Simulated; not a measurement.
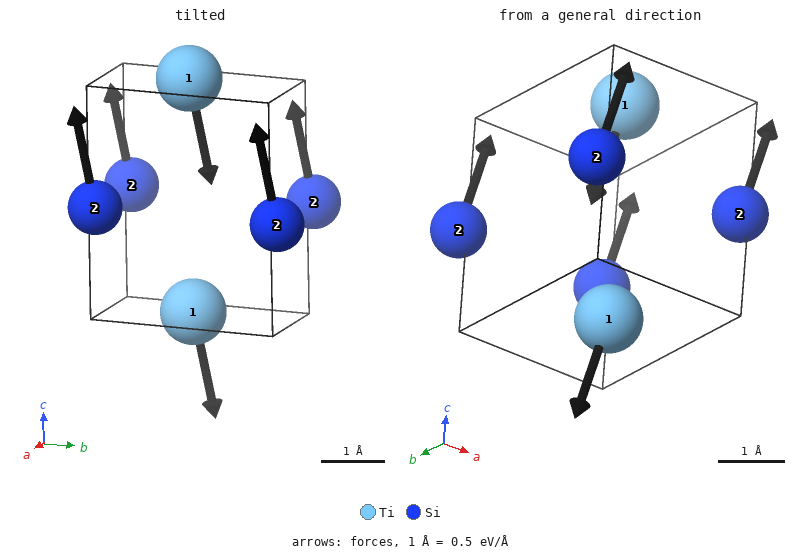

View slightly off an axis and from a general direction, drawn as a spheres-only model. The lines enclose the simulation cell; boundary atoms appear with their images. The arrows are the computed forces on the atoms.

System: TiSi. Results below were computed with DFT PBEsol, scalar-relativistic, plane waves, PAW; the settings were a kinetic-energy cutoff of 420 eV, a 12×12×10 k-point mesh, Gaussian smearing of 0.1 eV, no spin polarisation.

> Is the structure at a minimum of the energy?

No. The atoms still feel forces of up to about 0.68 eV/Å, far above a usual threshold of 0.01 to 0.03 eV/Å.

> Which atom is furthest from force balance?

Ti1 and Si2, about 0.68 eV/Å.

The structure was taken from a structure listed in the Materials Project. The cell was then strained or its atoms displaced on purpose. A calculation with the program used it as input.

Cost: the PBEsol single point behind this (2 atoms in its input) took 25 s of wall time on one thread (processor not recorded). Command: `dft run input.yaml --threads 1 --pin off --max-ram 1331MiB --backend cpu --events-out ev --progress --plain --runs-dir out`. The program was a development build.
